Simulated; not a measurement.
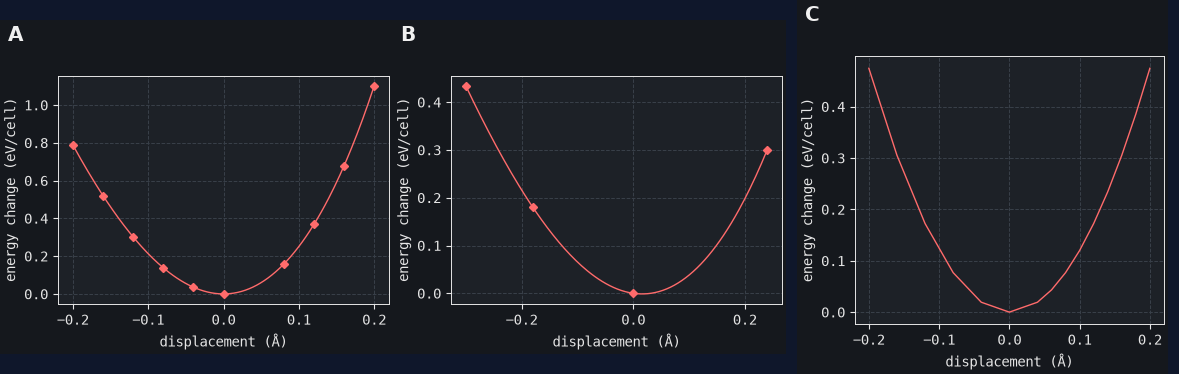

Each panel shows the energy change against displacement for one of these solids: C, Fd-3m (No. 227), 5.6 Å³/atom, direction [0.57735, 0.57735, 0.57735], moved atom 1; SiC, F-43m (No. 216), 10.3 Å³/atom, direction [0.0, 0.0, 1.0], moved atom 5; W, Fm-3m (No. 225), 16.2 Å³/atom, direction [0.70711, -0.70711, 0.0], moved atom 1.

Method: one atom of a crystal moved along a line, all else fixed, by plane-wave density functional theory with PAW datasets, free energies less that of the undisturbed cell; scalar-relativistic. Level: r2SCAN, no spin polarisation.

Question: Which panel belongs to which solid?

Answer: A is C (energy change from 0.00 eV/cell to 1.10 eV/cell); B is W (energy change from 0.0000 eV/cell to 0.4340 eV/cell); C is SiC (energy change from 0.0000 eV/cell to 0.4747 eV/cell).

Time and hardware: 24 of the runs behind this (r2SCAN single point) took 1.6 s to 4.6 min of wall time each (median 23 s), on one thread of Intel Xeon 6975P-C (Granite Rapids) or Intel Xeon Platinum 8259CL (Skylake/Cascade Lake). Shared hosts; development build.
